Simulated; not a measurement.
Scan of the k-point mesh.
The run: LiHPd (P4/mmm, 3 atoms in the cell), by DFT r2SCAN, scalar-relativistic, plane waves, PAW; cutoff 500 eV, Gaussian smearing of 0.1 eV.
ΔE is the free energy less its value at the densest setting, 24×24×18.
Dashed lines or grey bands mark the tolerance: 1 meV/atom and 0.1 GPa.
On logarithmic panels, open markers lie below the reference value and filled ones above.
Values: 2×2×2, 4×4×2, 4×4×4, 6×6×4, 6×6×6, 8×8×6, 10×10×8, 12×12×10, 14×14×10, 16×16×12, 22×22×16 and 24×24×18.

Q: How do the results converge (to 1 meV/atom and 0.1 GPa)?

A: The free energy is within 1 meV/atom of the densest setting's value from 8×8×6 on. It is off by 200 meV/atom at 2×2×2, 31 meV/atom at 4×4×4 and 6.5 meV/atom at 6×6×6. The pressure is within 0.1 GPa of the densest setting's value from 8×8×6 on. It is off by 6.4 GPa at 2×2×2, 0.88 GPa at 4×4×4 and 0.45 GPa at 6×6×6. The system is metallic at this level.

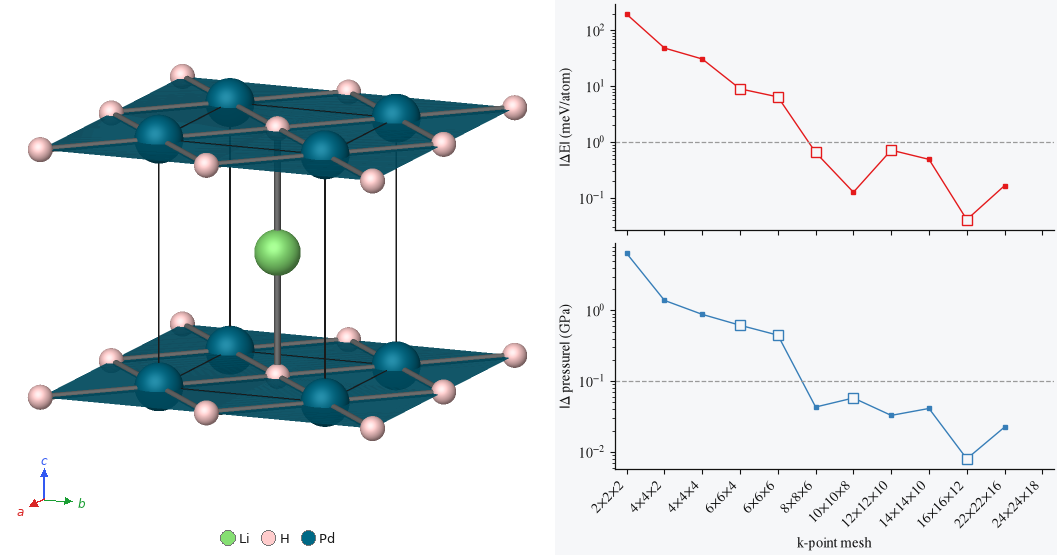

Beside the plot: the structure.

Timing: 12 timed runs behind this (r2SCAN single point; inputs of 3 atoms) took 1.5 to 45 s of wall time each (median 5.1 s), on 2 threads (processor not recorded). The program was a development build.
